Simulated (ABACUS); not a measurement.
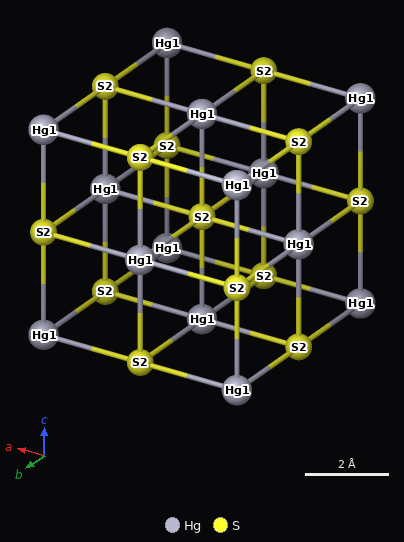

*The structure (ball-and-stick view of the cell 4 times as large as that of the calculation, set on its symmetry axes, seen at an oblique angle; atoms are numbered from 1 in the order of the input).*

# HgS: band-structure run

System: HgS (Fm-3m, 2 atoms in the cell).
Method: Kohn-Sham DFT of a periodic cell, PBE, SPMS ONCV 1.0 PBE, no spin polarisation (ABACUS 3.10.1).

The structure derives from a Materials Project entry. It belongs to a series of runs on one base structure; here: bands on the converged density.

Input:
```
INPUT_PARAMETERS
suffix              HgS
calculation         nscf
basis_type          lcao
pseudo_dir          ./
orbital_dir         ./
symmetry            -1
dft_functional      pbe
ecutwfc             100.0
pseudo_rcut         10
nspin               1
nbands              14
ks_solver           genelpa
smearing_method     fd
smearing_sigma      0.00367493
scf_thr             1e-07
scf_nmax            100
mixing_type         broyden
mixing_beta         0.7
init_chg            file
out_band            1
```

File STRU:
```
ATOMIC_SPECIES
Hg 200.5920 80_Hg_20_1.9_2.5_pbe_n_v1.0.upf
S 32.0600 16_S_6_1.8_1.9_pbe_n_v1.0.upf

NUMERICAL_ORBITAL
Hg_confined-atom_7au_2s1p1d.orb
S_confined-atom_7au_1s1p.orb

LATTICE_CONSTANT
1.8897261246

LATTICE_VECTORS
0.0000000000 2.7907650000 2.7907650000
2.7907650000 0.0000000000 2.7907650000
2.7907650000 2.7907650000 0.0000000000

ATOMIC_POSITIONS
Direct

Hg
0.0
1
0.0000000000 0.0000000000 0.0000000000 1 1 1

S
0.0
1
0.5000000000 0.5000000000 0.5000000000 1 1 1
```

File KPT:
```
K_POINTS
12
Line
0.00000000 0.00000000 0.00000000 10 // G
0.50000000 0.00000000 0.50000000 10 // X
0.50000000 0.25000000 0.75000000 10 // W
0.37500000 0.37500000 0.75000000 10 // K
0.00000000 0.00000000 0.00000000 10 // G
0.50000000 0.50000000 0.50000000 10 // L
0.62500000 0.25000000 0.62500000 10 // U
0.50000000 0.25000000 0.75000000 10 // W
0.50000000 0.50000000 0.50000000 10 // L
0.37500000 0.37500000 0.75000000 1 // K
0.62500000 0.25000000 0.62500000 10 // U
0.50000000 0.00000000 0.50000000 1 // X
```

Run as:
```bash
OMP_NUM_THREADS=1 mpirun -np 4 abacus > log
```

Log:
```
ABACUS v3.10.1

               Atomic-orbital Based Ab-initio Computation at UStc

 ------------------------------------------------------------------------------------

 READING GENERAL INFORMATION
                           global_out_dir = OUT.HgS/
                           global_in_card = INPUT
                               pseudo_dir = ./
                              orbital_dir = ./
                                    DSIZE = 4
                                    GSIZE = 1

 READING UNITCELL INFORMATION
                                    ntype = 2
                  lattice constant (Bohr) = 1.88973
              lattice constant (Angstrom) = 1

 READING ATOM TYPE 1
                               atom label = Hg
                      L=0, number of zeta = 2
                      L=1, number of zeta = 1
                      L=2, number of zeta = 1
             number of atom for this type = 1

 READING ATOM TYPE 2
                               atom label = S
                      L=0, number of zeta = 1
                      L=1, number of zeta = 1
             number of atom for this type = 1

                        TOTAL ATOM NUMBER = 2
DIRECT COORDINATES
    atom                   x                   y                   z     mag                  vx                  vy                  vz
taud_Hg1            0.0000000000        0.0000000000        0.0000000000  0.0000        0.0000000000        0.0000000000        0.0000000000
taud_S1            0.5000000000        0.5000000000        0.5000000000  0.0000        0.0000000000        0.0000000000        0.0000000000

                          Volume (Bohr^3) = 293.357
                             Volume (A^3) = 43.471

 Lattice vectors: (Cartesian coordinate: in unit of a_0)
                   +0            +2.79076            +2.79076
             +2.79076                  +0            +2.79076
             +2.79076            +2.79076                  +0
 Reciprocal vectors: (Cartesian coordinate: in unit of 2 pi/a_0)
            -0.179162           +0.179162           +0.179162
            +0.179162           -0.179162           +0.179162
            +0.179162           +0.179162           -0.179162
 The esolver type has been set to : ksdft_lcao

                PAO radial cut off (Bohr) = 10

 Read in pseudopotential file is 80_Hg_20_1.9_2.5_pbe_n_v1.0.upf
                     pseudopotential type = NC
          exchange-correlation functional = PBE
                 nonlocal core correction = 1
                        valence electrons = 20
                                     lmax = 3
                           number of zeta = 4
                     number of projectors = 7
                           L of projector = 0
                           L of projector = 0
                           L of projector = 1
                           L of projector = 1
                           L of projector = 2
                           L of projector = 2
                           L of projector = 3
                PAO radial cut off (Bohr) = 10

 Read in pseudopotential file is 16_S_6_1.8_1.9_pbe_n_v1.0.upf
                     pseudopotential type = NC
          exchange-correlation functional = PBE
                 nonlocal core correction = 1
                        valence electrons = 6
                                     lmax = 2
                           number of zeta = 2
                     number of projectors = 6
                           L of projector = 0
                           L of projector = 0
                           L of projector = 1
                           L of projector = 1
                           L of projector = 2
                           L of projector = 2
     initial pseudo atomic orbital number = 14

 SETUP THE ELECTRONS NUMBER
            electron number of element Hg = 20
      total electron number of element Hg = 20
             electron number of element S = 6
       total electron number of element S = 6
            AUTOSET number of electrons:  = 26
                           occupied bands = 13
                                   NLOCAL = 14
                                   NBANDS = 14
                                   NBANDS = 14
                                   NLOCAL = 14

%%%%%%%%%%%%%%%%%%%%%%%%%%%%%%%%%%%%%%%%%%%%%%%%%%%%%%%%%%%%%%%%%%%%%%%%%%%%%%%%%%%%%%%%%%%%%%%%%%%%%%%%%%
 Warning: the number of valence electrons in pseudopotential > 12 for Hg: [Xe] 4f14 5d10 6s2
 Pseudopotentials with additional electrons can yield (more) accurate outcomes, but may be less efficient.
 If you're confident that your chosen pseudopotential is appropriate, you can safely ignore this warning.
%%%%%%%%%%%%%%%%%%%%%%%%%%%%%%%%%%%%%%%%%%%%%%%%%%%%%%%%%%%%%%%%%%%%%%%%%%%%%%%%%%%%%%%%%%%%%%%%%%%%%%%%%%

 SETUP THE PLANE WAVE BASIS
 energy cutoff for charge/potential (unit:Ry) = 400
            fft grid for charge/potential = [ 48, 48, 48 ]
                        fft grid division = [ 4, 4, 4 ]
        big fft grid for charge/potential = [ 12, 12, 12 ]
                                     nbxx = 432
                                     nrxx = 27648

 SETUP PLANE WAVES FOR CHARGE/POTENTIAL
                    number of plane waves = 39597
                         number of sticks = 1531

 PARALLEL PW FOR CHARGE/POTENTIAL
     PROC   COLUMNS(POT)             PW
        1            382           9899
        2            383           9898
        3            383           9900
        4            383           9900
 --------------- sum -------------------
        4           1531          39597
                            number of |g| = 377
                                  max |g| = 36.0794
                                  min |g| = 0.0962974

----------- Double Check Mixing Parameters Begin ------------
mixing_type: broyden
mixing_beta: 0.7
mixing_gg0: 1
mixing_gg0_min: 0.1
mixing_ndim: 8
----------- Double Check Mixing Parameters End ------------

 SETUP K-POINTS
                                    nspin = 1
                                   nkstot = 102
K-POINTS DIRECT COORDINATES
 KPOINTS    DIRECT_X    DIRECT_Y    DIRECT_Z  WEIGHT
       1  0.00000000  0.00000000  0.00000000  1.0000
       2  0.05000000  0.00000000  0.05000000  1.0000
       3  0.10000000  0.00000000  0.10000000  1.0000
       4  0.15000000  0.00000000  0.15000000  1.0000
       5  0.20000000  0.00000000  0.20000000  1.0000
       6  0.25000000  0.00000000  0.25000000  1.0000
       7  0.30000000  0.00000000  0.30000000  1.0000
       8  0.35000000  0.00000000  0.35000000  1.0000
       9  0.40000000  0.00000000  0.40000000  1.0000
      10  0.45000000  0.00000000  0.45000000  1.0000
      11  0.50000000  0.00000000  0.50000000  1.0000
      12  0.50000000  0.02500000  0.52500000  1.0000
      13  0.50000000  0.05000000  0.55000000  1.0000
      14  0.50000000  0.07500000  0.57500000  1.0000
      15  0.50000000  0.10000000  0.60000000  1.0000
      16  0.50000000  0.12500000  0.62500000  1.0000
      17  0.50000000  0.15000000  0.65000000  1.0000
      18  0.50000000  0.17500000  0.67500000  1.0000
      19  0.50000000  0.20000000  0.70000000  1.0000
      20  0.50000000  0.22500000  0.72500000  1.0000
      21  0.50000000  0.25000000  0.75000000  1.0000
      22  0.48750000  0.26250000  0.75000000  1.0000
      23  0.47500000  0.27500000  0.75000000  1.0000
      24  0.46250000  0.28750000  0.75000000  1.0000
      25  0.45000000  0.30000000  0.75000000  1.0000
      26  0.43750000  0.31250000  0.75000000  1.0000
      27  0.42500000  0.32500000  0.75000000  1.0000
      28  0.41250000  0.33750000  0.75000000  1.0000
      29  0.40000000  0.35000000  0.75000000  1.0000
      30  0.38750000  0.36250000  0.75000000  1.0000
[... 72 further k points ...]

           k-point number in this process = 102
       minimum distributed K point number = 102

[... K-POINTS CARTESIAN COORDINATES: 102 rows ...]

[... K-POINTS DIRECT COORDINATES: 102 rows ...]

 SETUP PLANE WAVES FOR WAVE FUNCTIONS
     energy cutoff for wavefunc (unit:Ry) = 100
              fft grid for wave functions = [ 48, 48, 48 ]
                    number of plane waves = 5985
                         number of sticks = 433

 PARALLEL PW FOR WAVE FUNCTIONS
     PROC   COLUMNS(POT)             PW
        1            109           1498
        2            108           1495
        3            108           1497
        4            108           1495
 --------------- sum -------------------
        4            433           5985

 SET NONLOCAL PSEUDOPOTENTIAL PROJECTORS
 SET NONLOCAL PSEUDOPOTENTIAL PROJECTORS
 max number of nonlocal projetors among all species is 7

 -------------------------------------------
 NONSELF-CONSISTENT
 -------------------------------------------

 SETUP SEARCHING RADIUS FOR PROGRAM TO SEARCH ADJACENT ATOMS
                  longest orb rcut (Bohr) = 7
   longest nonlocal projector rcut (Bohr) = 2.54
                     search radius (Bohr) = 19.1
              searching radius is (Bohr)) = 19.1
         searching radius unit is (Bohr)) = 1.89
                         PeriodicBoundary = 1
                        Radius(unit:lat0) = 10.1
                                   glayer = [ 5, 5, 5 ]
                             glayer_minus = [ 4, 4, 4 ]

Find the coordinate range of the input atom(unit:lat0).
                                  min_tau = [ -22.3, -22.3, -22.3 ]
                                  max_tau = [ 25.1, 25.1, 25.1 ]
                                BoxNumber = [ 9, 9, 9 ]

 SETUP EXTENDED REAL SPACE GRID FOR GRID INTEGRATION
                          real space grid = [ 48, 48, 48 ]
                 big cell numbers in grid = [ 12, 12, 12 ]
             meshcell numbers in big cell = [ 4, 4, 4 ]
                        extended fft grid = [ 14, 14, 14 ]
                dimension of extened grid = [ 41, 41, 41 ]
                            UnitCellTotal = 125
              Atom number in sub-FFT-grid = 2
    Local orbitals number in sub-FFT-grid = 14
                                ParaV.nnr = 2867
                                 init_chg = file
 try to read charge from file
 Read in the charge density: OUT.HgS//HgS-CHARGE-DENSITY.restart

 LCAO ALGORITHM --------------- ION=   1  ELEC=   1--------------------------------
[... levels at 102 k points of this process ...]

 Density error is 0.00000000000
----------------------------------------------------------
     Energy           Rydberg                 eV
----------------------------------------------------------
 E_KohnSham     -348.6842105137      -4744.0920656182
 E_KS(sigma->0) -348.6837165639      -4744.0853450863
 E_Harris       -348.6842105137      -4744.0920656182
 E_band         -31.6218205921       -430.2369411857
 E_one_elec     -166.9946522466      -2272.0788060829
 E_Hartree      90.6749372220        1233.6958120117
 E_xc           -58.0452101189       -789.7455992237
 E_Ewald        -214.3182974706      -2915.9500312594
 E_entropy(-TS) -0.0009878996        -0.0134410639
 E_descf        0.0000000000         0.0000000000
 E_exx          0.0000000000         0.0000000000
 E_Fermi        0.8575735115         11.6678862099
----------------------------------------------------------

 charge density convergence is achieved
 final etot is -4744.0920656 eV
 EFERMI = 11.667886210 eV

 STATE ENERGY(eV) AND OCCUPATIONS    NSPIN == 1
 1/102 kpoint (Cartesian) = 0.0000 0.0000 0.0000 (1233 pws)
       1       -104.293      0.0196078
       2       -52.5952      0.0196078
       3       -52.5952      0.0196078
       4       -52.5952      0.0196078
       5       -1.52861      0.0196078
       6        3.92500      0.0196078
       7        3.92500      0.0196078
       8        3.92500      0.0196078
       9        4.00014      0.0196078
      10        4.00014      0.0196078
      11        10.1073      0.0196078
      12        10.8162      0.0196078
      13        10.8162      0.0196078
      14        10.8162      0.0196078

 2/102 kpoint (Cartesian) = 0.0000 0.017916 0.0000 (1241 pws)
       1       -104.293      0.0196078
       2       -52.5952      0.0196078
       3       -52.5952      0.0196078
       4       -52.5952      0.0196078
       5       -1.49152      0.0196078
       6        3.91973      0.0196078
       7        3.93100      0.0196078
       8        3.93100      0.0196078
       9        3.97013      0.0196078
      10        4.00377      0.0196078
      11        9.59153      0.0196078
      12        10.7980      0.0196078
      13        10.7980      0.0196078
      14        11.4421      0.0193957

 3/102 kpoint (Cartesian) = 0.0000 0.035832 0.0000 (1237 pws)
       1       -104.293      0.0196078
       2       -52.5954      0.0196078
       3       -52.5953      0.0196078
       4       -52.5953      0.0196078
       5       -1.38388      0.0196078
       6        3.88855      0.0196078
       7        3.90444      0.0196078
       8        3.94920      0.0196078
       9        3.94920      0.0196078
      10        4.01433      0.0196078
      11        8.97135      0.0196078
      12        10.7422      0.0196078
      13        10.7422      0.0196078
      14        12.3450    2.57900e-08

 4/102 kpoint (Cartesian) = 0.0000 0.053749 0.0000 (1242 pws)
       1       -104.293      0.0196078
       2       -52.5955      0.0196078
       3       -52.5954      0.0196078
       4       -52.5954      0.0196078
       5       -1.21760      0.0196078
       6        3.78172      0.0196078
       7        3.88071      0.0196078
       8        3.97993      0.0196078
       9        3.97993      0.0196078
      10        4.03081      0.0196078
      11        8.48184      0.0196078
      12        10.6465      0.0196078
      13        10.6465      0.0196078
      14        13.1434    2.99210e-15

 5/102 kpoint (Cartesian) = 0.0000 0.071665 0.0000 (1238 pws)
       1       -104.293      0.0196078
       2       -52.5957      0.0196078
       3       -52.5954      0.0196078
       4       -52.5954      0.0196078
       5       -1.01510      0.0196078
       6        3.69457      0.0196078
       7        3.85095      0.0196078
       8        4.02308      0.0196078
       9        4.02308      0.0196078
      10        4.05165      0.0196078
      11        8.12666      0.0196078
      12        10.5104      0.0196078
      13        10.5104      0.0196078
      14        13.6058    2.88338e-19

 6/102 kpoint (Cartesian) = 0.0000 0.089581 0.0000 (1242 pws)
       1       -104.293      0.0196078
       2       -52.5960      0.0196078
       3       -52.5956      0.0196078
       4       -52.5956      0.0196078
       5      -0.809897      0.0196078
       6        3.68592      0.0196078
       7        3.81812      0.0196078
       8        4.07485      0.0196078
       9        4.07724      0.0196078
      10        4.07724      0.0196078
      11        7.88690      0.0196078
      12        10.3397      0.0196078
      13        10.3397      0.0196078
      14        13.5289    1.34225e-18

[... levels at 96 further k points ...]

 --------------------------------------------
 !FINAL_ETOT_IS -4744.092065618241 eV
 --------------------------------------------

 Output bands in file: OUT.HgS/BANDS_1.dat
```

Standard output:
```
ABACUS v3.10.1

               Atomic-orbital Based Ab-initio Computation at UStc

%%%%%%%%%%%%%%%%%%%%%%%%%%%%%%%%%%%%%%%%%%%%%%%%%%%%%%%%%%%%%%%%%%%%%%%%%%%%%%%%%%%%%%%%%%%%%%%%%%%%%%%%%
 Warning: the number of valence electrons in pseudopotential > 12 for Hg: [Xe] 4f14 5d10 6s2
 Pseudopotentials with additional electrons can yield (more) accurate outcomes, but may be less efficient.
 If you're confident that your chosen pseudopotential is appropriate, you can safely ignore this warning.
%%%%%%%%%%%%%%%%%%%%%%%%%%%%%%%%%%%%%%%%%%%%%%%%%%%%%%%%%%%%%%%%%%%%%%%%%%%%%%%%%%%%%%%%%%%%%%%%%%%%%%%%%

 UNIFORM GRID DIM        : 48 * 48 * 48
 UNIFORM GRID DIM(BIG)   : 12 * 12 * 12
 ---------------------------------------------------------
 ---------------------------------------------------------
 SPIN    KPOINTS         PROCESSORS  THREADS     NBASE
 1       102             4           4           14
 ---------------------------------------------------------
 Use Systematically Improvable Atomic bases
 ---------------------------------------------------------
 ELEMENT ORBITALS        NBASE       NATOM       XC
 Hg      2s1p1d-7au      10          1
 S       1s1p-7au        4           1
 ---------------------------------------------------------
 Initial plane wave basis and FFT box
 ---------------------------------------------------------
 -------------------------------------------
 NONSELF-CONSISTENT :
 -------------------------------------------
 START CHARGE      : file
 ITER       ETOT/eV          EDIFF/eV         DRHO     TIME/s
 GE1     -4.74409207e+03   0.00000000e+00   0.0000e+00   0.11
```

Results in brief:

```tsv
quantity	value
outcome	converged
space group (tolerance 0.01 Å)	Fm-3m (225)
electrons treated	26
Fermi energy of the self-consistent step	11.789 eV
hardware	4 threads of Intel Xeon (Sapphire Rapids), 16 GiB of memory available, shared host
peak memory	0.36 GiB
```

Settings chosen away from the usual ones: bands on the converged density. The settings depart from the standard set-up of this series, which can bear on the numbers. Points of doubt noted for this run: home made orbitals. Spin–orbit coupling is left out, which matters for Hg.
